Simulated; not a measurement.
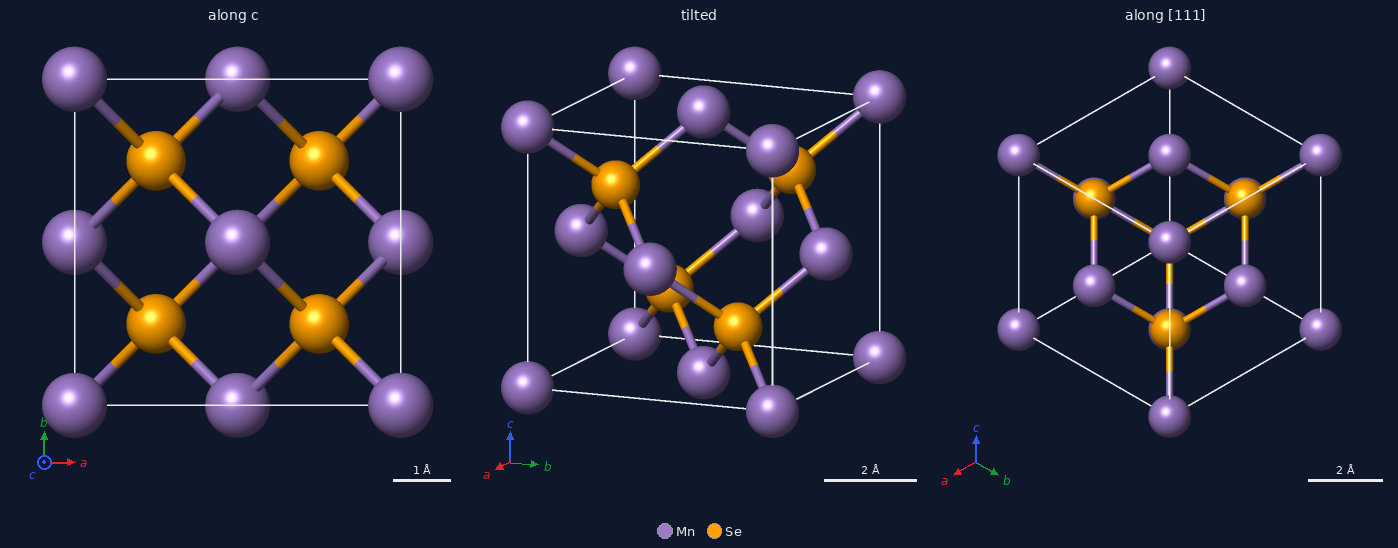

This ball-and-stick model is shown along the c axis, slightly off an axis and along [111]. One conventional unit cell is framed, with atoms on its boundary repeated.

A stick is drawn for Mn–Se up to 3.18 Å (cut-off distances).

### Read off the composition.

MnSe. The cell holds 4 Mn, 4 Se, counting shared atoms by their share.

### Identify the Bravais lattice.

Face-centred cubic.

### Determine the space group.

F-43m (No. 216), with Mn on 4a and Se on 4c.

### What structure family is shown?

Zinc blende (sphalerite type).

### What are the neighbours of Se?

Each Se has four Mn in a tetrahedral arrangement at about 2.5 Å.

Origin of the cell: a structure as deposited in the Crystallography Open Database. Earlier steps of the study may have refined or changed the cell and positions. The program was used for an electronic-structure calculation on it.

The PBEsol single point behind this (2 atoms in its input) took 4.9 s of wall time on 4 threads of Arm Neoverse V1, with a peak memory of 0.44 GiB. The host was shared, so the time is rough. The program was a development build.
